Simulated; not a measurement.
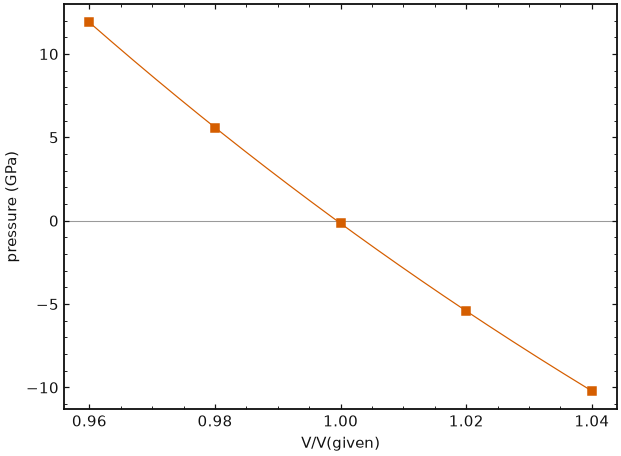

The figure shows the pressure against V/V(given) for C, space group C2/m (No. 12).

Starting cell:
```cif
data_structure
_symmetry_space_group_name_H-M 'P 1'
_symmetry_Int_Tables_number 1
_cell_length_a 2.4565
_cell_length_b 2.4565
_cell_length_c 3.7645
_cell_angle_alpha 108.497
_cell_angle_beta 108.497
_cell_angle_gamma 60.003
_cell_volume 18.31
loop_
_atom_site_label
_atom_site_type_symbol
_atom_site_fract_x
_atom_site_fract_y
_atom_site_fract_z
_atom_site_occupancy
C1 C 0.83336 0.83336 0.00009 1
C2 C 0.16664 0.16664 0.99991 1
```

Calculation: periodic Kohn-Sham DFT of a crystal at fixed atoms, scaled to the stated factor times the given cell; pressure positive in compression. Level: r2SCAN.

- method: frozen-core PAW
- relativity: scalar
- k mesh: 16×16×9
- occupations: Fermi–Dirac
- smearing width: 0.03 eV
- wave cutoff: 500 eV
- PAW set: soft_2

V(given) is 9.15 Å³/atom.

From this curve and the settings, what does the calculation give for the largest field gradient Vzz at the same points?

The largest field gradient Vzz falls from 2.682 1e21 V/m² at V/V(given) 0.96 to 2.292 1e21 V/m² at 1.04.

```tsv
V/V(given)	largest field gradient Vzz (1e21 V/m²)
0.96	2.682
0.98	2.582
1.00	2.484
1.02	2.387
1.04	2.292
```

Limits of the calculation: PAW files made with PBE; the atomic fractions, and in a volume scan the shape, are frozen while scaling, which makes layered, chain and framework solids too stiff.

Time and hardware: 5 timed runs behind this (inputs of 2 atoms) took 7 to 28 s of wall time each (median 7.2 s), on one thread (processor not recorded). The program was a development build.
